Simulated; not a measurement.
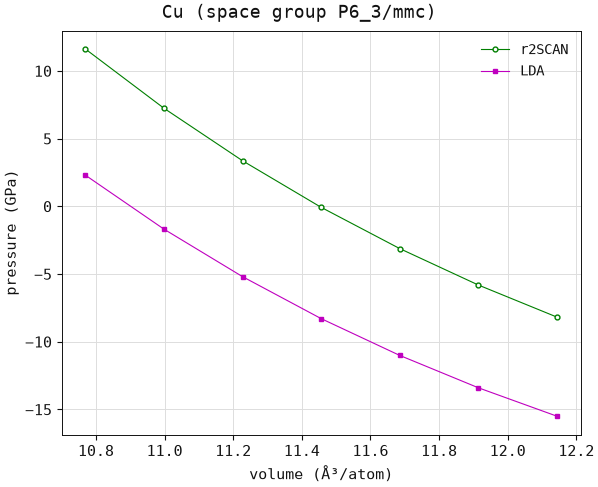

The plot gives the computed pressure against volume, with one curve for each functional, for Cu (space group P6_3/mmc).

Calculation: plane-wave DFT, no spin polarisation; energies at scaled volumes of the given cell, shape and fractions fixed, counted from the fit's minimum, third-order Birch-Murnaghan fit. All runs: no spin polarisation.

- k mesh: 12×12×4
- occupations: Fermi–Dirac
- smearing width: 0.05 eV
- potentials: built-in PAW

Settings that differ: r2SCAN: density cutoff 2000 eV, wave cutoff 500 eV; LDA: density cutoff 1680 eV, wave cutoff 420 eV.

Order the curves by fitted equilibrium volume, smallest first.

Answer. LDA 10.898, r2SCAN 11.451 Å³/atom.

Order the curves by fitted bulk modulus, smallest first.

Answer. r2SCAN 162.0, LDA 188.3 GPa.

Note: the atomic fractions, and in a volume scan the shape, are frozen while scaling, which makes layered, chain and framework solids too stiff.

The computed values:

r2SCAN:
```json
{"volume (Å³/atom)": "10.77", "pressure (GPa)": "11.62"}
{"volume (Å³/atom)": "11.00", "pressure (GPa)": "7.24"}
{"volume (Å³/atom)": "11.23", "pressure (GPa)": "3.36"}
{"volume (Å³/atom)": "11.46", "pressure (GPa)": "-0.08"}
{"volume (Å³/atom)": "11.69", "pressure (GPa)": "-3.13"}
{"volume (Å³/atom)": "11.91", "pressure (GPa)": "-5.82"}
{"volume (Å³/atom)": "12.14", "pressure (GPa)": "-8.19"}
```

LDA:
```json
{"volume (Å³/atom)": "10.77", "pressure (GPa)": "2.30"}
{"volume (Å³/atom)": "11.00", "pressure (GPa)": "-1.69"}
{"volume (Å³/atom)": "11.23", "pressure (GPa)": "-5.20"}
{"volume (Å³/atom)": "11.46", "pressure (GPa)": "-8.30"}
{"volume (Å³/atom)": "11.69", "pressure (GPa)": "-11.02"}
{"volume (Å³/atom)": "11.91", "pressure (GPa)": "-13.41"}
{"volume (Å³/atom)": "12.14", "pressure (GPa)": "-15.51"}
```

Wall time of the runs with 4 atoms in the input: LDA single point (7 runs), 3.4 to 5.2 s each; r2SCAN single point (7 runs), 7.8 to 12 s each; LDA equation of state, 28 s; r2SCAN equation of state, 66 s. They ran on 2 threads of Arm Neoverse V1. This isn't a like-for-like benchmark. The hosts were shared, so the times are rough. The program was a development build.
